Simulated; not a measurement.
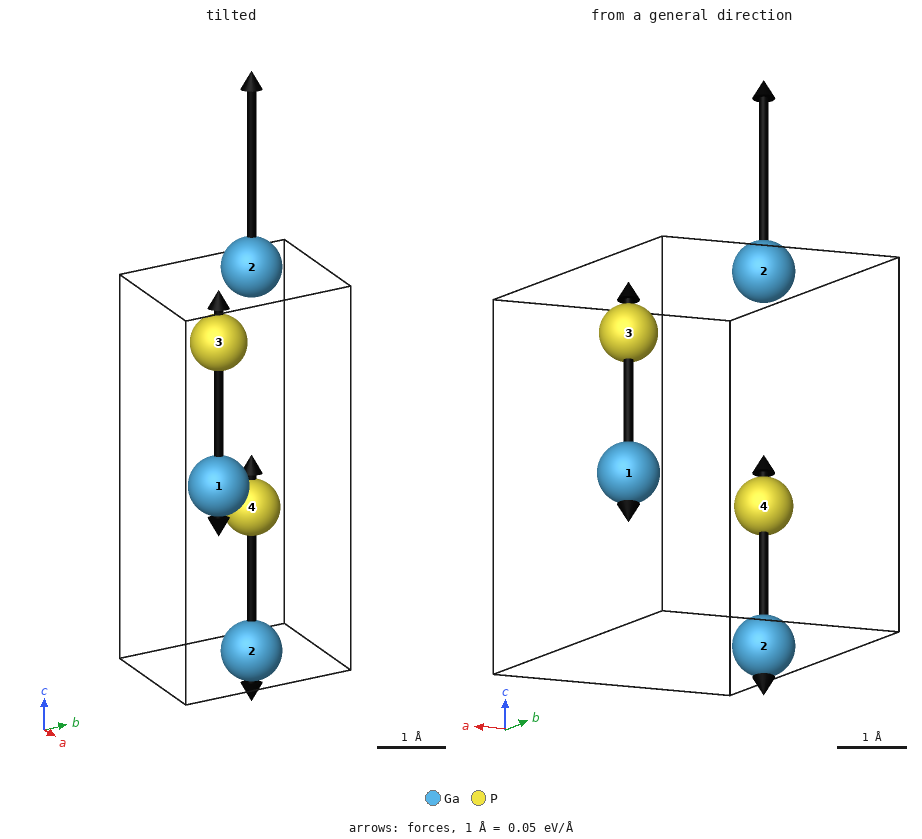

Crystal structure, spheres-only style, seen slightly off an axis and from a general direction. Lines trace the edges of the simulation cell. The arrows are the computed forces on the atoms.

System: GaP. Theory: DFT PBE, scalar-relativistic, plane waves, PAW. Numerical settings: plane waves to 420 eV, a 9×9×4 k-point grid, Gaussian smearing of 0.05 eV, no spin polarisation.

**Is the structure at rest?**

No. The atoms still feel forces of up to about 0.13 eV/Å, above a usual threshold of 0.01 to 0.03 eV/Å.

**On which atom is the force largest?**

Ga1, Ga2, P3 and P4, about 0.13 eV/Å.

**List the mean force on each species.**

Mean magnitudes: about Ga 0.13 eV/Å, P 0.13 eV/Å.

Provenance: a structure listed in the Materials Project. The cell was then strained or its atoms displaced on purpose. It went into a calculation with the program.

The PBE single point behind this (4 atoms in its input) took 5.5 s of wall time on one thread (processor not recorded). Command: `dft run input.yaml --threads 1 --pin off --max-ram 1228MiB --backend cpu --events-out ev --progress --plain --runs-dir out`. The program was a development build.
